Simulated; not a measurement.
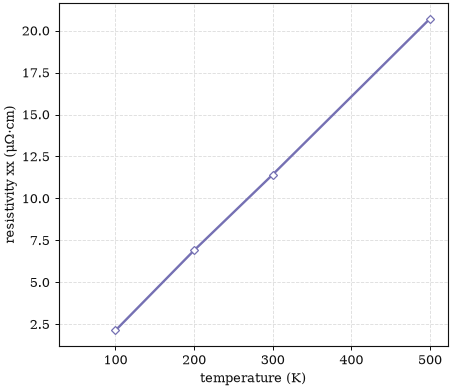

The picture above shows the resistivity xx against temperature for NbH₂, space group Fm-3m (No. 225).

Starting cell:
```yaml
crystal:
  lattice:
    - [0.00000, 2.25896, 2.25896]
    - [2.25896, 0.00000, 2.25896]
    - [2.25896, 2.25896, 0.00000]
  atoms:
    - { symbol: Nb, position: [0.00000, 0.00000, 0.00000] }
    - { symbol: H, position: [0.25000, 0.25000, 0.25000] }
    - { symbol: H, position: [0.75000, 0.75000, 0.75000] }
```

Method: plane-wave density functional theory, PAW datasets, Methfessel-Paxton smearing 0.2 eV: resistivity and Hall coefficient from the Boltzmann equation with scattering by harmonic phonons alone, displaced supercell. Level: PBEsol, no spin polarisation.

- PAW set: soft_2
- wave cutoff: 420 eV
- k mesh: 14×14×14
- supercell: (2, 2, 2)
- fine mesh: 28×28×28

The resistivity zz equals the resistivity xx.

The point at temperature 50 K is left out of the plot. What does the calculation give there?

| temperature (K) | resistivity xx (μΩ·cm) |
| --- | --- |
| 50 | 0.2 |

Note: not converged in the fine mesh; small supercell, couplings not converged in it.

Time and hardware: the PBEsol phonon run behind this took 68 s of wall time on 8 threads of Arm Neoverse V2, with a peak memory of 2.7 GiB. Command: `dft run input.yaml --threads 8 --pin off --max-ram 15360MiB --backend cpu --events-out ev --progress --plain --runs-dir out`. The host was shared, and the program was a development build.
